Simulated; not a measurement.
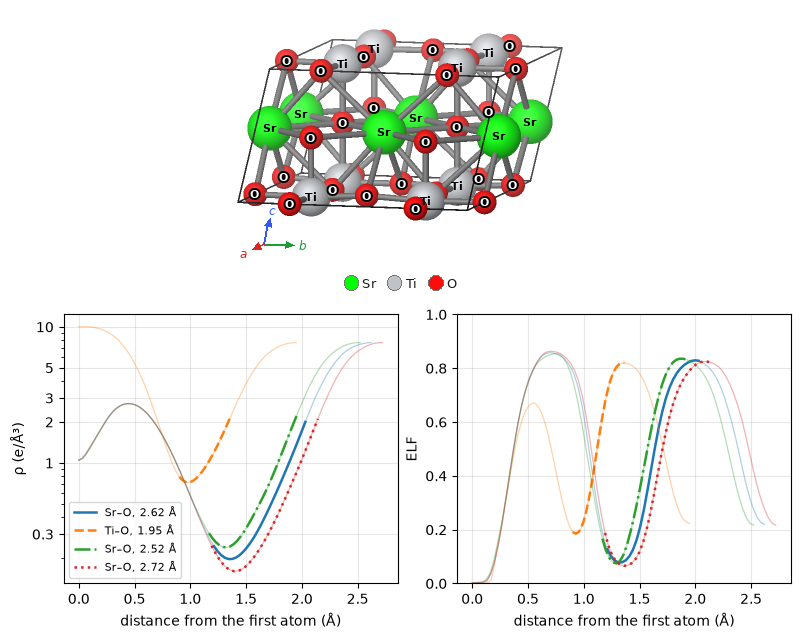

*SrTiO3. Valence pseudo-density and electron localisation function along straight lines between neighbouring atoms. Thin, pale parts lie inside the atomic spheres. The structure is drawn too.*

Space group Cm; changed on purpose from its base cell (atom 7 (O) moved +0.133 A along Cartesian [0 0 1]); not relaxed (largest force 0.7 eV/Å); computed without spin polarisation.

The calculation used DFT PBEsol, scalar-relativistic, plane waves, PAW.

Core electrons are frozen (PAW), and the valence fields are smoothed inside the atomic spheres.

```
Sr Ti O
1.0
    -5.48709   -5.48709    0.00000
     5.48709   -5.48709    0.00000
     2.74354    2.74354    3.90431
Sr Ti O
4 4 12
Direct
  0.75000 0.00000 0.50000
  0.25000 0.50000 0.50000
  0.75000 0.50000 0.50000
  0.25000 0.00000 0.50000
  0.75000 0.25000 0.00000
  0.25000 0.75000 0.00000
  0.75000 0.75000 0.00000
  0.25000 0.25000 0.00000
  0.50000 0.75000 0.50000
  0.00000 0.25000 0.50000
  0.50000 0.25000 0.50000
  0.00000 0.75000 0.50000
  0.79172 0.50000 0.03414
  0.29172 0.00000 0.03414
  0.50000 0.27465 0.00000
  0.00000 0.77465 0.00000
  0.72535 0.00000 0.00000
  0.22535 0.50000 0.00000
  0.50000 0.72535 0.00000
  0.00000 0.22535 0.00000
```

Compare the contacts.

Answer. Sr–O (2.62 Å): ρ is about 0.2 e/Å³ halfway; the ELF is about 0.10 at the midpoint; a largely ionic contact.
Ti–O (1.95 Å): ρ is about 0.72 e/Å³ halfway; the ELF peaks at about 0.80 in the valence shell of O, 0.6 Å from its nucleus, and is about 0.20 at the midpoint (no localised pair shows between them).
Sr–O (2.52 Å): ρ is about 0.25 e/Å³ halfway; the ELF peaks at about 0.85 in the valence shell of O, 0.7 Å from its nucleus, and drops to about 0.05 between the two atoms (an ionic contact with no shared pair).
Sr–O (2.72 Å): the density is about 0.16 e/Å³ at the midpoint; the ELF is about 0.05 at the midpoint (an ionic contact with no shared pair).

The PBEsol single point behind this (10 atoms in its input) needed 2 min of wall time on 2 threads of Intel Xeon at 2.5 GHz (Skylake/Cascade Lake), with a peak memory of 0.85 GiB. Launch command: `dft run input.yaml --threads 2 --pin off --max-ram 5120MiB --backend cpu --events-out ev --progress --plain --runs-dir out`. The host was shared, so the time is rough. The program was a development build.
